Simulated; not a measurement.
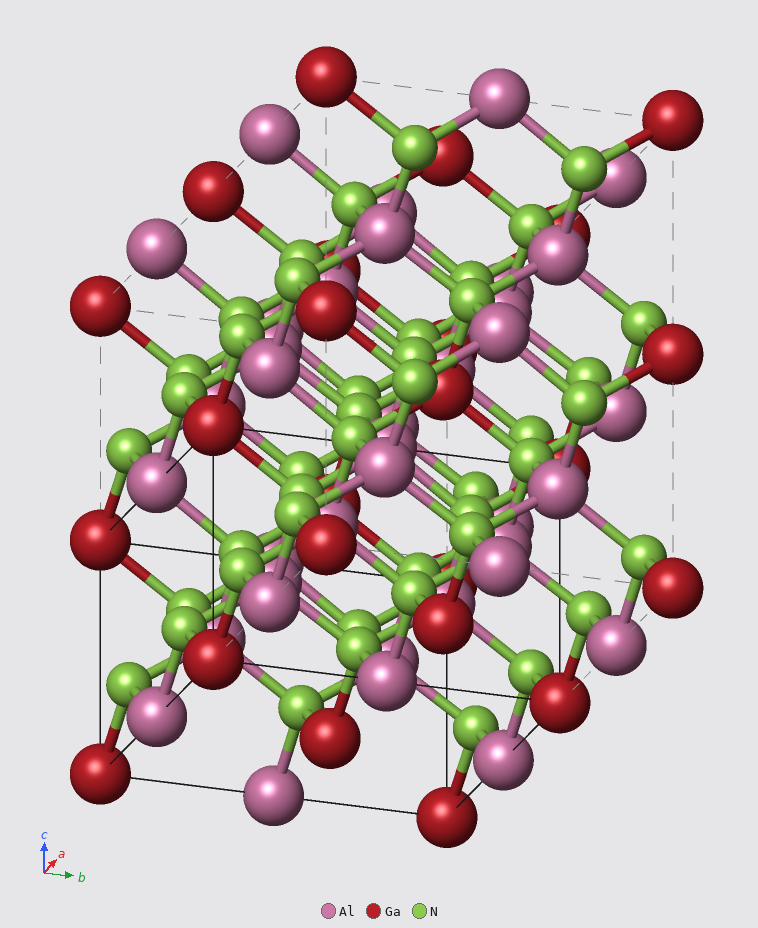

Ball-and-stick representation of a periodic structure, projected from a general direction. Shown are 2×1×2 repeats of the conventional unit cell, one of them outlined in solid lines.

Al₃GaN₄, space group Cmm2 (No. 35), a = 5.99 Å, b = 6.46 Å, c = 4.40 Å, α = 90.00°, β = 90.00°, γ = 90.00°.

Electronic-structure method: DFT r2SCAN, scalar-relativistic, plane waves, PAW. Parameters: 500 eV cutoff, k-points about 0.24 Å⁻¹ apart, Gaussian smearing of 0.05 eV, no spin polarisation.

Classify it as metallic or gapped, with the value.

Answer. An insulator at this level, with a gap of 3.63 eV on the k-mesh (the true edges may lie between mesh points, so the gap can be somewhat smaller).

Would the cell expand or shrink if it could?

Answer. The computed pressure is 1.5 GPa (compressed: it would expand). The stress isn't hydrostatic: its largest component is 17.0 GPa in size.

Provenance: a structure listed in the Materials Project. The cell was then strained or its atoms displaced on purpose. A calculation with the program used it as input.

At this level of theory the run's own cell isn't at rest (forces up to 0.7 eV/Å), so its distances can differ from those at equilibrium, the more so the softer the solid.

The r2SCAN single point behind this (8 atoms in its input) needed 23 s of wall time on 2 threads of Intel Xeon Platinum 8259CL (Skylake/Cascade Lake), with a peak memory of 0.62 GiB. Command: `dft run input.yaml --threads 2 --pin off --max-ram 5120MiB --backend cpu --events-out ev --progress --plain --runs-dir out`. The host was shared, so the time is rough. The program was a development build.
